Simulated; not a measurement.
```
Mo S
1.0
     3.14935   -0.00002   -0.00019
    -1.57470    2.72742   -0.00018
    -0.00073   -0.00120   12.08975
Mo S
2 4
Direct
  0.33261 0.66726 0.25003
  0.66535 0.33261 0.74997
  0.33189 0.66582 0.62046
  0.66582 0.33381 0.12051
  0.33213 0.66606 0.87949
  0.66606 0.33404 0.37954
```

Space group P6₃/mmc; changed on purpose from its base cell (all atoms moved at random, sigma 0.1 A a component; relaxed back); computed without spin polarisation.

Method: DFT PBE+D3(BJ), scalar-relativistic, plane waves, PAW.

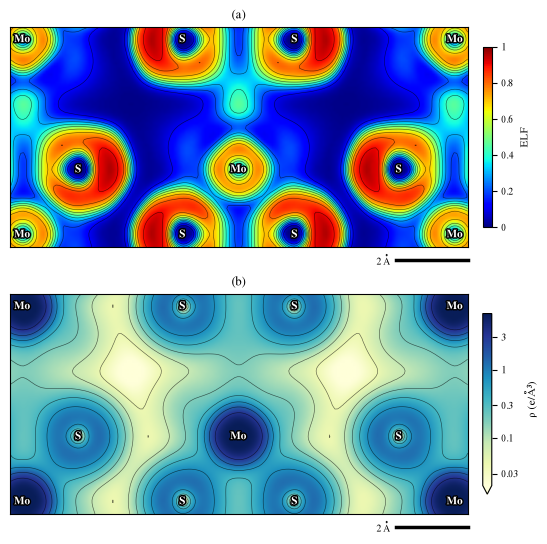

MoS$_{2}$. (a) ELF; (b) valence electron density on the (110) plane of the conventional cell.

What do the fields say about this system?

The section cuts through Mo and S sites.
Mo–S (2.40 Å): ρ at the midpoint is about 0.61 e/Å³; the ELF peaks at about 0.85 in the valence shell of S, 0.8 Å from its nucleus, and is about 0.45 at the midpoint.
Between the atoms the lowest density in this plane is 0.02 e/Å³.
The features right at Mo lie inside the PAW spheres, where the map follows smoothed inner orbitals and isn't to be read closely.

Metal or insulator at this level of theory?

It is gapped, with a Kohn–Sham gap of 0.78 eV at the computed k-points (the band edges may lie off the mesh, which would make the gap smaller).

The PBE+D3(BJ) cell relaxation behind this (6 atoms in its input) needed 4.2 min (wall time) on one thread of Intel Xeon Platinum 8259CL (Skylake/Cascade Lake), with a peak memory of 0.7 GiB. Launch command: `dft run input.yaml --threads 1 --pin off --max-ram 2560MiB --backend cpu --events-out ev --progress --plain --runs-dir out`. The host was shared with other jobs. The program was a development build.
